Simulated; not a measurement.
# Zn₂₄O₂₃ (charge +2): geometry relaxation (part 1 of 3)

- system: Zn₂₄O₂₃ (defect cell, 47 atoms in the cell, total charge +2)
- method: DFT PBE, scalar-relativistic, plane waves, PAW, no spin polarisation

The structure derives from a Materials Project entry. It belongs to a series of runs on one base structure; here: O vacancy (site b), charge +2, atoms relaxed at the host's cell. Figures and captions count atoms from 1; the log counts them from 0 in places.

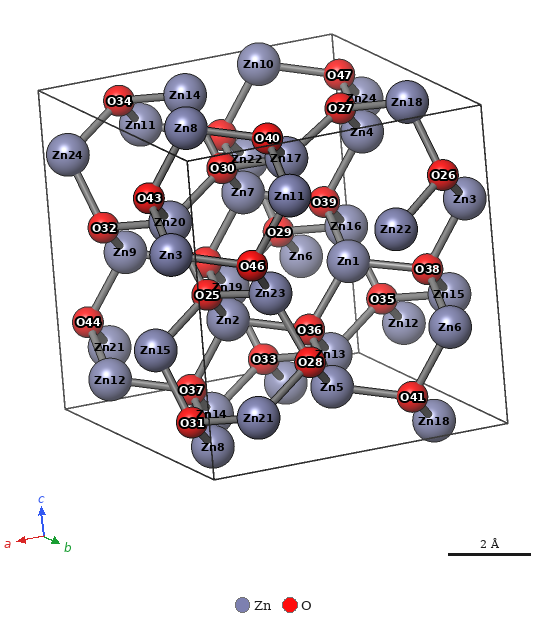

**Figure 1.** The structure as given in the input (ball-and-stick view of the cell of the calculation, seen at an oblique angle; atoms are numbered from 1 in the order of the input).

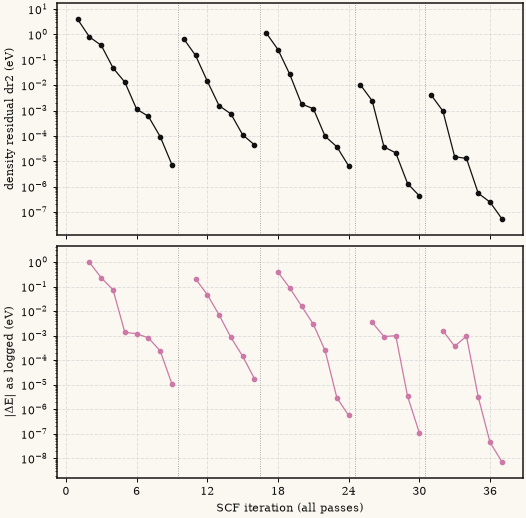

**Figure 2.** Convergence of the self-consistent field: density residual dr2 and size of the energy change against the SCF iteration. The dotted lines part the SCF passes of the relaxation: geometry steps, rejected trials and re-solves on a re-selected basis. The 5 passes take 6 to 9 iterations each, 37 in all.

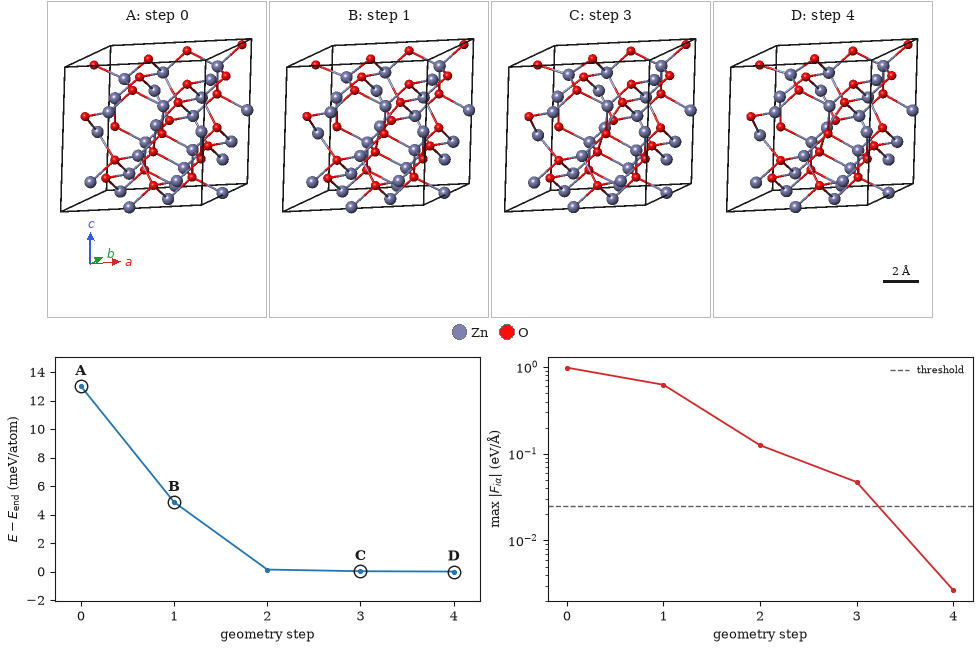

**Figure 3.** Frames of the relaxation (ball-and-stick view of the cell of the calculation (origin shifted), seen slightly off an axis) above the curves, on which the letters mark them (the first geometry is step 0 here and step 1 in the log).

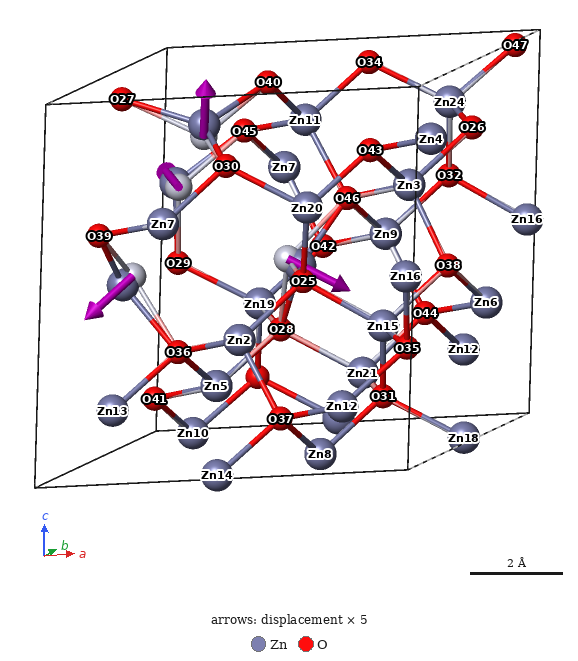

**Figure 4.** Start (faint) and end (solid) with the displacements as pink arrows, magnified 5 times (ball-and-stick view of the cell of the calculation (origin shifted), seen slightly off an axis). Over 4 geometry steps the energy falls by 13.0 meV per atom. The largest force component goes from 0.98 to 0.0027 eV/Å. The largest moves, 0.31 Å, are those of Zn17, Zn22 and Zn23. Largest moves by element: Zn 0.31 Å, O 0.03 Å. The cell doesn't change. Among the contacts that change: Zn17–O40 1.960 → 1.916 Å, Zn17–O27 1.954 → 1.912 Å, Zn1–O36 1.952 → 1.921 Å, Zn13–O36 2.032 → 2.050 Å. Among the angles that change: Zn15–O25–Zn23 106.5° → 96.8°, Zn1–O39–Zn16 104.0° → 95.3°, Zn22–O26–Zn24 106.8° → 98.2°. (Atoms are counted from 1 in the order of the input.)

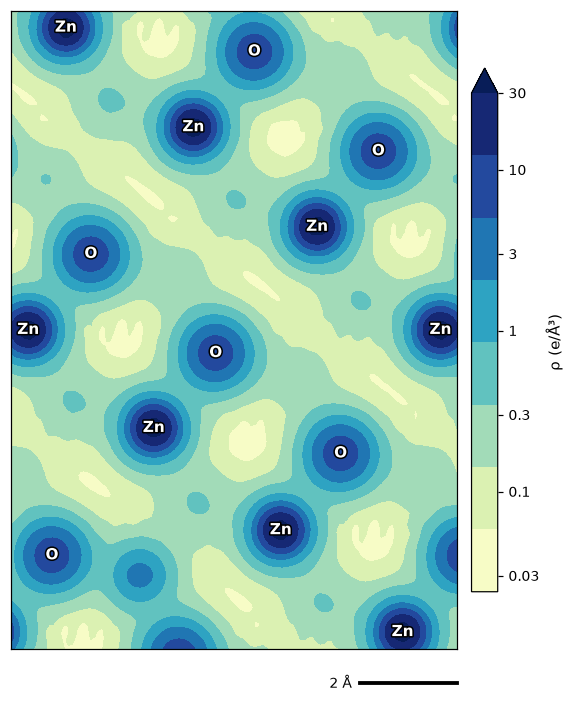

**Figure 5.** Valence pseudo-density on the (101̄) plane of the calculation cell. The plane passes through Zn and O nuclei. Zn–O (1.99 Å): ρ is about 0.58 e/Å³ halfway. Zn–O (1.99 Å): ρ at the midpoint is about 0.58 e/Å³. Away from the nuclei the density in this plane falls to 0.02 e/Å³ at its lowest. In a PAW calculation such maps are meaningful between the atoms, not at the nuclei.

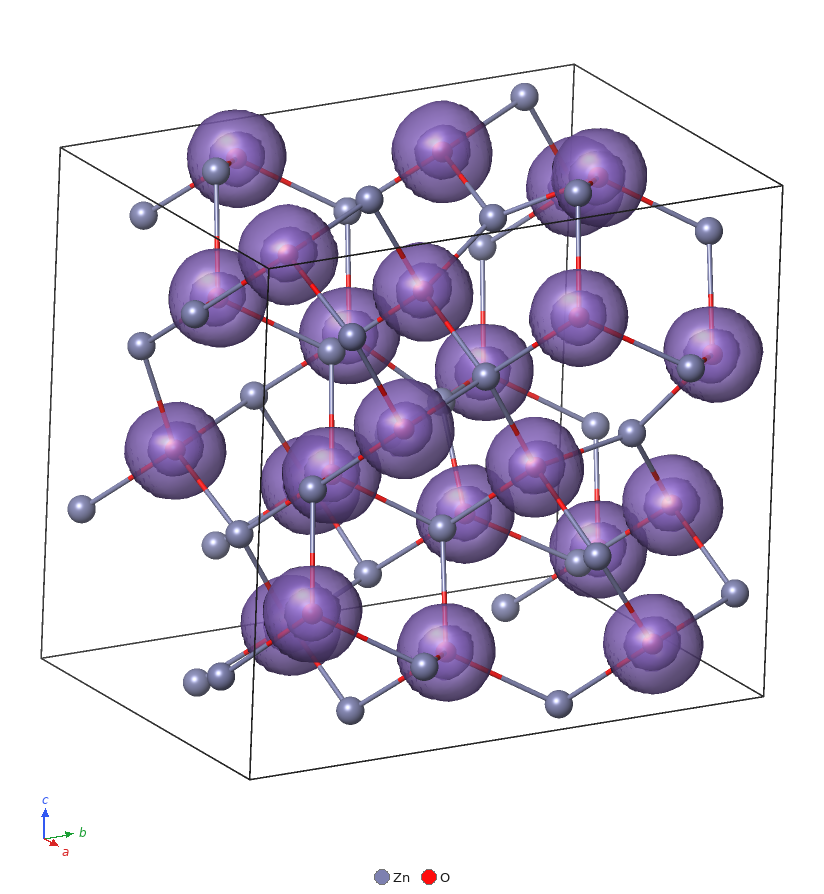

**Figure 6.** Isosurface of the ELF at 0.75 (purple), seen slightly off an axis. Core shells and regions of very low density are left out. Sticks mark near contacts. The outline is the calculation cell. Values along some short contacts: Zn–O (1.91 Å): the ELF is about 0.30 at the midpoint. Zn–O (1.97 Å): the ELF is about 0.25 at the midpoint.

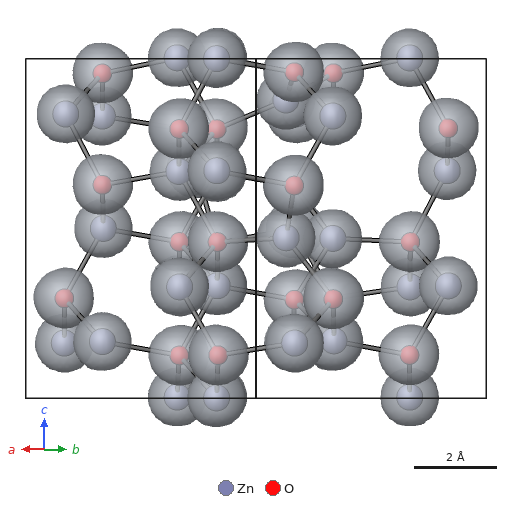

**Figure 7.** Isosurface of the valence electron density at 1 e/Å³ (grey), seen along [110]. Sticks mark near contacts. The outline is the calculation cell. At this value the density breaks into separate islands; it holds about 70 % of the electrons treated as valence. It is pinched off along the Zn–O (1.91 Å), Zn–O (1.97 Å) and Zn–O (2.01 Å) contacts. On the grid the lowest density along these lines, outside the cores, is 0.69 e/Å³ (Zn–O, 1.91 Å), 0.6 e/Å³ (Zn–O, 1.97 Å) and 0.54 e/Å³ (Zn–O, 2.01 Å).

These pictures come from the run below.

**The input**
```yaml
crystal:
  lattice:
    - [-3.2793907958, 5.6800714764, 5.2932332175]
    - [-3.2793907959, -5.6800714763, 5.2932332175]
    - [6.5587815918, -1.0e-10, 5.2932332175]
  atoms:
    - { symbol: Zn, position: [0.3232730792, 0.6566064125, 0.4899397459] }
    - { symbol: Zn, position: [0.6672533379, 0.4988407513, 0.3328329046] }
    - { symbol: Zn, position: [0.0001529613, 0.832398477, 0.6686494455] }
    - { symbol: Zn, position: [0.1655074179, 0.4994995712, 0.8339200046] }
    - { symbol: Zn, position: [0.4990651437, 0.8353161121, 0.166819628] }
    - { symbol: Zn, position: [0.1661662379, 0.0005866713, 0.3321740846] }
    - { symbol: Zn, position: [0.5019827788, 0.3334862947, 0.6657318103] }
    - { symbol: Zn, position: [0.8350726436, 0.6668537062, 0.0007548373] }
    - { symbol: Zn, position: [0.8340881706, 0.1684059769, 0.5001870395] }
    - { symbol: Zn, position: [0.3335203729, 0.1674215039, 0.0017393102] }
    - { symbol: Zn, position: [0.666358501, -0.0003081657, 0.8330251676] }
    - { symbol: Zn, position: [0.0003454788, 0.3336788121, 0.1670121455] }
    - { symbol: Zn, position: [0.3332853567, 0.4986783443, 0.1656909607] }
    - { symbol: Zn, position: [0.6684571754, 0.332482439, 0.0010498984] }
    - { symbol: Zn, position: [-0.000975706, 0.6666186901, 0.3320116776] }
    - { symbol: Zn, position: [0.165345011, 0.3323576273, 0.4999520234] }
    - { symbol: Zn, position: [0.5030833208, 0.6588803548, 0.8465080743] }
    - { symbol: Zn, position: [0.1667814522, 0.8344424899, 0.001585087] }
    - { symbol: Zn, position: [0.5011091565, 0.1682517537, 0.3334481189] }
    - { symbol: Zn, position: [0.8349184203, 0.5001147855, 0.6677758232] }
    - { symbol: Zn, position: [0.8343832317, 0.0017905087, 0.1658157723] }
    - { symbol: Zn, position: [0.3255470214, 0.013174741, 0.6697499874] }
    - { symbol: Zn, position: [0.6798414077, 0.8364166541, 0.4922136881] }
    - { symbol: Zn, position: [-0.0008508944, 0.167716565, 0.835123842] }
    - { symbol: O, position: [0.7915098502, 0.6265889568, 0.4609576628] }
    - { symbol: O, position: [0.1273662415, 0.9588905199, 0.7929588153] }
    - { symbol: O, position: [0.2932556234, 0.6276243294, 0.9581765168] }
    - { symbol: O, position: [0.6255571866, 0.9596254819, 0.2940329082] }
    - { symbol: O, position: [0.2942909961, 0.1248431835, 0.4599222901] }
    - { symbol: O, position: [0.6262921486, 0.4606995749, 0.7922238532] }
    - { symbol: O, position: [0.9596314801, 0.7940945171, 0.1270334927] }
    - { symbol: O, position: [0.960366826, 0.2929648134, 0.6274278505] }
    - { symbol: O, position: [0.4607611838, 0.2937001593, 0.1262981468] }
    - { symbol: O, position: [0.792299297, 0.1256326303, 0.9589659637] }
    - { symbol: O, position: [0.1275232197, 0.4608565531, 0.2941898864] }
    - { symbol: O, position: [0.4604178622, 0.6276061989, 0.2934790866] }
    - { symbol: O, position: [0.7935353135, 0.4603334254, 0.1263919837] }
    - { symbol: O, position: [0.1268124199, 0.7937511955, 0.4609395322] }
    - { symbol: O, position: [0.2942728656, 0.4601457532, 0.6270845288] }
    - { symbol: O, position: [0.6259012522, 0.7929737734, 0.9591599871] }
    - { symbol: O, position: [0.2932261688, 0.9603459419, 0.1266420133] }
    - { symbol: O, position: [0.6270126086, 0.29330868, 0.4598928354] }
    - { symbol: O, position: [0.9599753467, 0.6265595021, 0.7936792752] }
    - { symbol: O, position: [0.959725317, 0.1268686468, 0.2936667587] }
    - { symbol: O, position: [0.4596404401, 0.1258266538, 0.7925679189] }
    - { symbol: O, position: [0.7924933205, 0.9592345856, 0.6263071068] }
    - { symbol: O, position: [0.127000092, 0.2930586504, 0.9602019801] }
  host:
    lattice:
      - [3.2793907959, 0.0, 0.0]
      - [-1.6396953979, 2.8400357382, 0.0]
      - [0.0, 0.0, 5.2932332175]
    atoms:
      - { symbol: Zn, position: [0.6666666667, 0.3333333333, 0.5006044103] }
      - { symbol: Zn, position: [0.3333333333, 0.6666666667, 0.0006044103] }
      - { symbol: O, position: [0.6666666667, 0.3333333333, 0.8797055897] }
      - { symbol: O, position: [0.3333333333, 0.6666666667, 0.3797055897] }
total_charge: 2
basis:
  ecutwfc: 420
  xc_grid: 2
kpoints:
  mp_grid: { grid: [2, 2, 2], shift: [0.5, 0.5, 0.5] }
hamiltonian:
  xc: pbe
scf:
  occupations: { method: gaussian, width: 0.01 }
output:
  forces: true
  stress: false
  eigenvalues: true
  charged_corrections:
    defect_position: [0.45990186, 0.7932352, 0.62656853]
    epsilon: [[10.5527, 0.0, 0.0], [0.0, 10.5527, 0.0], [0.0, 0.0, 11.5861]]
  write_density: true
  write_potential: true
  elf: true
  volumetric_format: npy
relax:
  adjacent_minimum: "off"
  f_tol: 0.025
  max_steps: 45
```

Launched with:
```bash
dft run input.yaml --threads 4 --pin off --max-ram 6144MiB --backend cpu --events-out ev --progress --plain --runs-dir out
```

**What the program printed**
```
Engine: dft, aarch64-unknown-linux-gnu
Pseudopotentials: kind: paw
Pseudopotential: Zn, paw, valence charge 12, recommended cutoff 420 eV (normal), Zn.paw
Pseudopotential: O, paw, valence charge 6, recommended cutoff 420 eV (normal), O.paw
Functional definition: PBE
  parameter kappa = 0.804
  parameter beta = 0.06672455060314922
  exchange = pbe_x(kappa = kappa, mu = beta*pi^2/3)
  correlation = pbe_c(beta = beta)
Crystal: 47 atoms, lattice volume = 591.588 Å³
Basis set: ecut = 420 eV, 11543 PW (Γ), exchange–correlation on 120×120×120 points (8 copies of the dense FFT grid, shifted against one another)
Bands: 259, of which v1, the nominal top of the filled ones, is band 212 counted from 1 (211 counted from 0)
Symmetry: 3 space group operations
Space group: R3 (ITA 146), of the structure as read, at distance tolerance 8.4e-5 Å
k-points: 2 of 8 (time reversal used)
Non-local potential: Zn, projectors of the file, l = 0: 2, l = 1: 2, l = 2: 3, l = 3: 1
Non-local potential: O, projectors of the file, l = 0: 2, l = 1: 2, l = 2: 1
PAW form: soft (Blöchl's): semilocal exchange-correlation on the pseudo side does not see the compensation charge
PAW one-centre angular grid: Zn, 590 points (default); XC on 64 Gauss nodes
PAW one-centre angular grid: O, 110 points (default); XC on 64 Gauss nodes
Initial density: superposition of atomic densities (neutral atoms scaled as one to the charged cell's electrons: chi_scale 0, normalization atom), corrected by the library's trained network
Initial wavefunctions: pseudopotential atomic-orbital guess
Functional: x = pbe(κ = 0.804, μ = 0.2195149727645171), c = pbe(β = 0.06672455060314922)
SCF iter   1: F=—  HF=-92731.668527 eV  |F-HF|=—  |Δ(HF+E_count)|=         —  Δρ=2.53e-2  dr2=3.91e0  ethr=1.77e-3  ⟨swp⟩=5.5  Hψ=1806  notcnv=0  defer=12
preconditioner: auto → Resta (q_TF=auto, 2.581 Å⁻¹)  ε∞=7.3  [insulator: Δε(μ)=1.644 eV  Ē_g=12.515 eV  σ=0.010 eV  W_gap=1.00  n_scr=166 (ndim 8)  ℏωp=31.4 eV  f_vac=0.035  D(μ)=0.00/eV (n_scr^D=0)  ε∞_Penn≈7.3]
SCF iter   2: F=—  HF=-92730.699529 eV  |F-HF|=—  |Δ(HF+E_count)|=   9.69e-1  Δρ=5.16e-3  dr2=7.96e-1  ethr=9.21e-4  ⟨swp⟩=2.0  Hψ=947  notcnv=0  defer=81
SCF iter   3: F=—  HF=-92730.472329 eV  |F-HF|=—  |Δ(HF+E_count)|=   2.27e-1  Δρ=4.81e-3  dr2=3.72e-1  ethr=1.88e-4  ⟨swp⟩=2.0  Hψ=815  notcnv=0  defer=81
SCF iter   4: F=—  HF=-92730.398043 eV  |F-HF|=—  |Δ(HF+E_count)|=   7.43e-2  Δρ=2.90e-3  dr2=4.78e-2  ethr=8.78e-5  ⟨swp⟩=2.5  Hψ=829  notcnv=0  defer=81
SCF iter   5: F=—  HF=-92730.399416 eV  |F-HF|=—  |Δ(HF+E_count)|=   1.37e-3  Δρ=1.59e-3  dr2=1.32e-2  ethr=1.13e-5  ⟨swp⟩=4.0  Hψ=1031  notcnv=0  defer=86
SCF iter   6: F=—  HF=-92730.398209 eV  |F-HF|=—  |Δ(HF+E_count)|=   1.21e-3  Δρ=3.72e-4  dr2=1.14e-3  ethr=3.12e-6  ⟨swp⟩=2.5  Hψ=855  notcnv=0  defer=86
SCF iter   7: F=—  HF=-92730.399025 eV  |F-HF|=—  |Δ(HF+E_count)|=   8.15e-4  Δρ=3.86e-4  dr2=5.91e-4  ethr=2.70e-7  ⟨swp⟩=2.0  Hψ=818  notcnv=0  defer=86
SCF iter   8: F=—  HF=-92730.398782 eV  |F-HF|=—  |Δ(HF+E_count)|=   2.42e-4  Δρ=9.13e-5  dr2=9.41e-5  ethr=1.39e-7  ⟨swp⟩=2.0  Hψ=812  notcnv=0  defer=86
SCF iter   9: F=-92730.398771 eV  HF=-92730.398772 eV  |F-HF|=7.37e-8  |Δ(HF+E_count)|=   1.08e-5  Δρ=3.35e-5  dr2=7.33e-6  ethr=3.69e-9  ⟨swp⟩=16.5  Hψ=5378  notcnv=0
SCF 1 converged in 9 iterations: F = -92730.398771 eV  dr2 = 7.33e-6
  greatest PAW one-centre occupation: 0.988 electrons in one spin orbital (limit 2), on the Zn atom at site 22 (counted from 0), in its partial waves of l = 2
relax step   1: F+E_penalty+E_count = -92730.39877147 eV  Δ(F+E_penalty+E_count) = +0.000e0 eV  max|allowed force component| = 9.836e-1 eV/Å  Δτ_max = 0.0000 Å  (9 SCF iters, dr2 threshold 1.56e-5 eV, accepted)
Initial density: handed on by an earlier stage of this run
Initial wavefunctions: those handed on with the density
iter 1 solved again at ethr=1.60e-4 eV; its pass at ethr=3.10e-3 eV (dr2=6.78e-1 eV) is discarded
SCF iter   1: F=—  HF=-92731.042434 eV  |F-HF|=—  |Δ(HF+E_count)|=         —  Δρ=1.25e-2  dr2=6.72e-1  ethr=1.60e-4  ⟨swp⟩=1.0  Hψ=1817  notcnv=0  defer=81
preconditioner: auto → Resta (q_TF=auto, 2.581 Å⁻¹)  ε∞=7.6  [insulator: Δε(μ)=1.525 eV  Ē_g=12.195 eV  σ=0.010 eV  W_gap=1.00  n_scr=166 (ndim 8)  ℏωp=31.4 eV  f_vac=0.060  D(μ)=0.00/eV (n_scr^D=0)  ε∞_Penn≈7.6]
SCF iter   2: F=—  HF=-92730.834855 eV  |F-HF|=—  |Δ(HF+E_count)|=   2.08e-1  Δρ=5.56e-3  dr2=1.50e-1  ethr=1.59e-4  ⟨swp⟩=2.5  Hψ=830  notcnv=0  defer=81
SCF iter   3: F=—  HF=-92730.787541 eV  |F-HF|=—  |Δ(HF+E_count)|=   4.73e-2  Δρ=1.91e-3  dr2=1.45e-2  ethr=3.54e-5  ⟨swp⟩=3.0  Hψ=840  notcnv=0  defer=81
SCF iter   4: F=—  HF=-92730.780505 eV  |F-HF|=—  |Δ(HF+E_count)|=   7.04e-3  Δρ=5.03e-4  dr2=1.56e-3  ethr=3.42e-6  ⟨swp⟩=2.0  Hψ=982  notcnv=0  defer=86
SCF iter   5: F=—  HF=-92730.781361 eV  |F-HF|=—  |Δ(HF+E_count)|=   8.56e-4  Δρ=3.75e-4  dr2=7.44e-4  ethr=3.68e-7  ⟨swp⟩=2.0  Hψ=860  notcnv=0  defer=86
SCF iter   6: F=—  HF=-92730.781214 eV  |F-HF|=—  |Δ(HF+E_count)|=   1.47e-4  Δρ=7.25e-5  dr2=1.11e-4  ethr=1.75e-7  ⟨swp⟩=2.0  Hψ=856  notcnv=0  defer=86
SCF iter   7: F=-92730.781205 eV  HF=-92730.781232 eV  |F-HF|=2.66e-5  |Δ(HF+E_count)|=   1.78e-5  Δρ=8.44e-5  dr2=4.44e-5  ethr=1.43e-8  ⟨swp⟩=14.0  Hψ=4969  notcnv=0
SCF 2 converged in 7 iterations: F = -92730.781205 eV  dr2 = 4.44e-5
relax step   2: F+E_penalty+E_count = -92730.78120522 eV  Δ(F+E_penalty+E_count) = -3.824e-1 eV  max|allowed force component| = 6.241e-1 eV/Å  Δτ_max = 0.1312 Å  (7 SCF iters, dr2 threshold 6.05e-5 eV, accepted)
iter 1 solved again at ethr=2.68e-4 eV; its pass at ethr=3.10e-3 eV (dr2=1.14e0 eV) is discarded
```

A run of the PBE relaxation behind this (47 atoms in its input) needed 1.8 min of wall time on 4 threads of Arm Neoverse V2, with a peak memory of 1.8 GiB. The machine was shared, and the program was a development build.
